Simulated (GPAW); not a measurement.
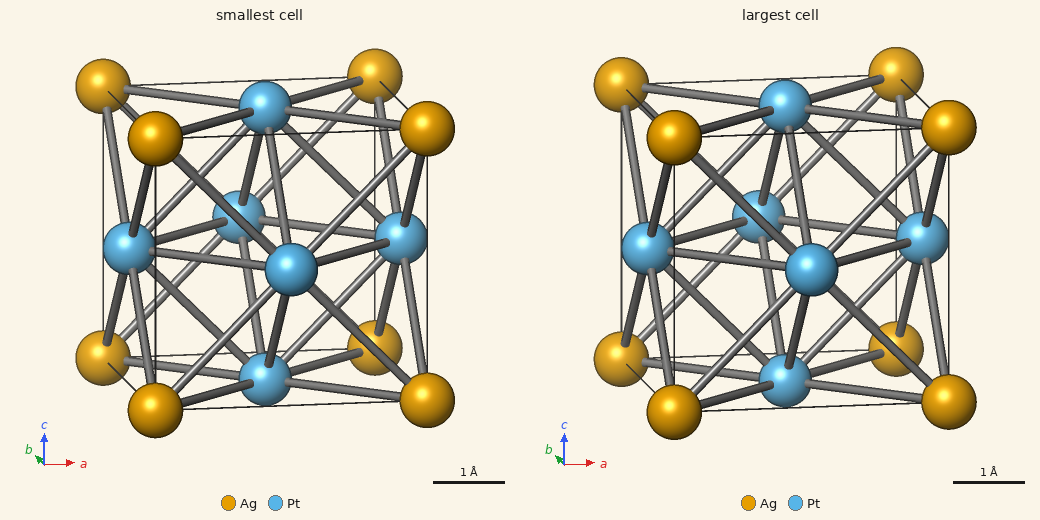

AgPt₃, Cu₃Au (L1₂) type, space group Pm-3m (No. 221), relaxed (cell and atoms, zero pressure) with five choices of dispersion term on top of PBEsol; the smallest and the largest of the relaxed conventional cells are drawn to one scale (sticks follow a distance rule). The start was a structure as deposited in the Crystallography Open Database.

Alike in all runs: GPAW 26.7.0; functional PBEsol; potentials PAW data sets generated in the run's folder for this functional; cutoff 600 eV; k mesh 6 × 6 × 6 on the run's cell of 4 atoms; occupations fermi-dirac, width 0.05 eV; no spin polarisation; no spin-orbit coupling. All runs are metallic.

| level | volume (Å³/atom) | a (Å) |
| --- | --- | --- |
| D3 | 14.83 | 3.900 |
| D4 | ? | ? |
| none | 15.29 | 3.940 |
| D3(BJ)-ATM | 14.96 | 3.911 |
| D3(BJ) | 14.83 | 3.900 |

Fill in the row of D4.

Volume 15.03 Å³/atom; a 3.918 Å. That is between D3(BJ)-ATM and none in volume.

Order the levels by the relaxed volume, smallest first.

D3(BJ) and D3 (14.83 Å³/atom), D3(BJ)-ATM (14.96 Å³/atom), D4 (15.03 Å³/atom), none (15.29 Å³/atom). Rows within a few tenths of a per cent can't be told apart.

Caveat: later steps reuse the first step's grids; pairwise dispersion terms can overbind metals strongly; spin-orbit coupling is left out, which matters for Pt, if less for volumes and forces than for levels.

Time and hardware: 5 timed runs behind this (inputs of 4 atoms) took 68 s to 3.2 min of wall time each (median 2.4 min), on one thread of Arm Neoverse V1. Among them: PBEsol+D3(BJ) cell relaxation, 68 s; PBEsol+D3 cell relaxation, 97 s; PBEsol+D4 cell relaxation, 2.5 min; PBEsol cell relaxation, 3.2 min. This isn't a like-for-like benchmark. The hosts were shared with other jobs, which can slow a run.
